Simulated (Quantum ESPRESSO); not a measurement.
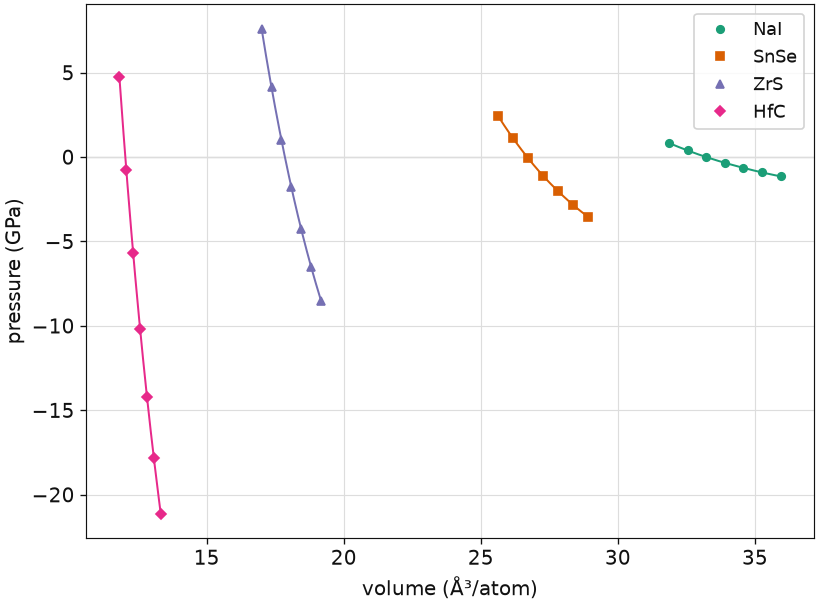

The plot gives the computed pressure against volume, with one curve for each compound, for HfC, NaI, SnSe and ZrS (all in space group Fm-3m (No. 225)).

Calculation (Quantum ESPRESSO 7.5): plane-wave DFT, no spin polarisation; energies at scaled volumes of the given cell, shape and fractions fixed, counted from the fit's minimum, third-order Birch-Murnaghan fit. Level: r2SCAN.

- occupations: Fermi–Dirac
- smearing width: 0.05 eV
- potentials: SG15 PBE 1.2

Settings that differ: NaI: density cutoff 4080 eV, wave cutoff 1020 eV, k mesh 5×5×5; SnSe: density cutoff 3810 eV, wave cutoff 952 eV, k mesh 6×6×6; ZrS: density cutoff 3590 eV, wave cutoff 898 eV, k mesh 7×7×7; HfC: density cutoff 4790 eV, wave cutoff 1200 eV, k mesh 8×8×8.

Q: Order the curves by fitted equilibrium volume, smallest first.

A: HfC 12.032, ZrS 17.867, SnSe 26.697, NaI 33.411 Å³/atom.

Q: Order the curves by fitted bulk modulus, smallest first.

A: NaI 17.4, SnSe 54.3, ZrS 139.6, HfC 252.6 GPa.

Limits of the calculation: potentials made for another functional.

The computed values:

NaI:
| volume (Å³/atom) | pressure (GPa) |
| --- | --- |
| 31.86 | 0.83 |
| 32.54 | 0.39 |
| 33.22 | 0.00 |
| 33.90 | −0.34 |
| 34.58 | −0.64 |
| 35.25 | −0.91 |
| 35.93 | −1.14 |

SnSe:
| volume (Å³/atom) | pressure (GPa) |
| --- | --- |
| 25.63 | 2.42 |
| 26.18 | 1.10 |
| 26.73 | −0.07 |
| 27.27 | −1.11 |
| 27.82 | −2.02 |
| 28.36 | −2.83 |
| 28.91 | −3.53 |

ZrS:
| volume (Å³/atom) | pressure (GPa) |
| --- | --- |
| 17.00 | 7.60 |
| 17.36 | 4.12 |
| 17.73 | 1.01 |
| 18.09 | −1.79 |
| 18.45 | −4.29 |
| 18.81 | −6.52 |
| 19.17 | −8.52 |

HfC:
| volume (Å³/atom) | pressure (GPa) |
| --- | --- |
| 11.81 | 4.75 |
| 12.07 | −0.74 |
| 12.32 | −5.70 |
| 12.57 | −10.16 |
| 12.82 | −14.19 |
| 13.07 | −17.82 |
| 13.32 | −21.12 |

Time and hardware: 4 timed runs behind this (r2SCAN equation of state; inputs of 2 atoms) took 18 to 45 min of wall time each, on 2 MPI ranks of Arm Neoverse V2. Launch command: `OMP_NUM_THREADS=1 mpirun -n 2 pw.x -nk 2 -in pw.in > pw.out`. The hosts were shared with other jobs, which can slow a run.
